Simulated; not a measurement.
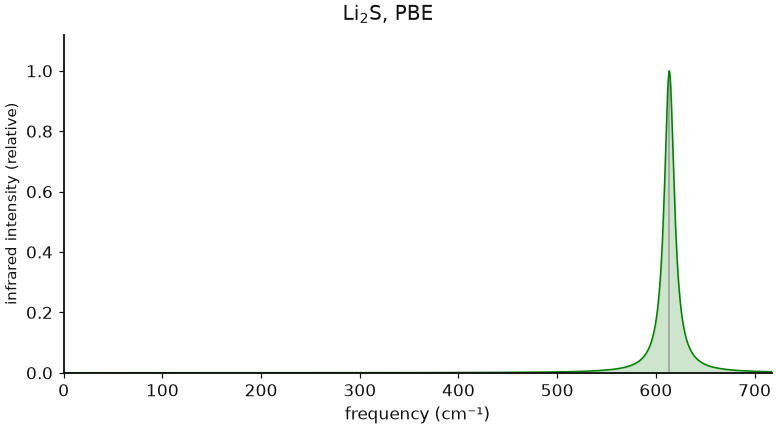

Plotted: infrared spectrum of the zone-centre phonons for Li₂S, space group Fm-3m (No. 225). Lines are broadened by Lorentzians of 12 cm⁻¹ full width; the spectrum is scaled to its strongest line. These are zero-field (TO) frequencies; inactive modes don't show.

The given structure:
```
Li S
1.0
     0.00000    2.47178    2.47178
     2.47178    0.00000    2.47178
     2.47178    2.47178    0.00000
Li S
2 1
Cartesian
  1.2359 1.2359 1.2359
  3.7077 3.7077 3.7077
  0.0000 0.0000 0.0000
```

How it was computed, with an electronic-structure code: infrared-active and silent optical phonons at the zone centre of an insulator with atoms at rest in the given cell, intensity summed over the level, zero macroscopic field, imaginary frequencies are negative; PAW. Level: PBE, no spin polarisation.

- wave cutoff: 420 eV
- k mesh: 8×8×8
- occupations: fixed
- pressure: 40 GPa

**Which are the strongest infrared lines?**

The strongest infrared line is at 613.6 cm⁻¹, the only infrared-active level.

Timing: the PBE phonon run behind this took 39 s on one thread (processor not recorded). Command: `dft run input.yaml --threads 1 --pin off --max-ram 1228MiB --backend cpu --events-out ev --progress --plain --runs-dir out`. The program was a development build.
